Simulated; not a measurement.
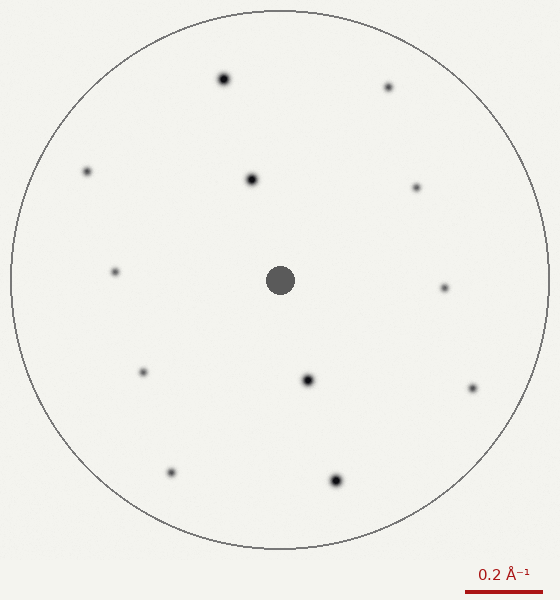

Simulated LEED pattern at 110 eV and normal incidence, from the upper face of a slab model. Spot positions follow from the surface net; brightness is a rough single-scattering estimate from the outer layers, good only for telling present from absent.

> What surface net do the spots show?

The spots form a centred rectangular reciprocal net with shortest vectors 0.271 and 0.429 Å⁻¹ at 71.6°. The primitive real-space mesh has edges 2.46 and 3.89 Å at 71.6° (or its supplement) and area 9.1 Å².

The slab has composition C (12 atoms a cell, 11.3 Å thick). Structure: the geometry relaxed in a fixed cell with the program, DFT PBEsol, scalar-relativistic, plane waves, PAW.

```
C
1.0
     2.45885    0.00000    0.00000
    -1.22943    3.69132    0.00000
     0.00000    0.00000   26.35655
C
12
Direct
  0.50000 0.00000 0.28620
  0.00000 0.00000 0.30969
  0.00000 0.00000 0.36542
  0.50000 0.00000 0.39188
  0.50000 0.00000 0.44616
  0.00000 0.00000 0.47293
  0.00000 0.00000 0.52707
  0.50000 0.00000 0.55384
  0.50000 0.00000 0.60812
  0.00000 0.00000 0.63458
  0.00000 0.00000 0.69031
  0.50000 0.00000 0.71380
```

Cost: the PBEsol relaxation behind this (12 atoms in its input) took 2 min on one thread (processor not recorded). The program was a development build.
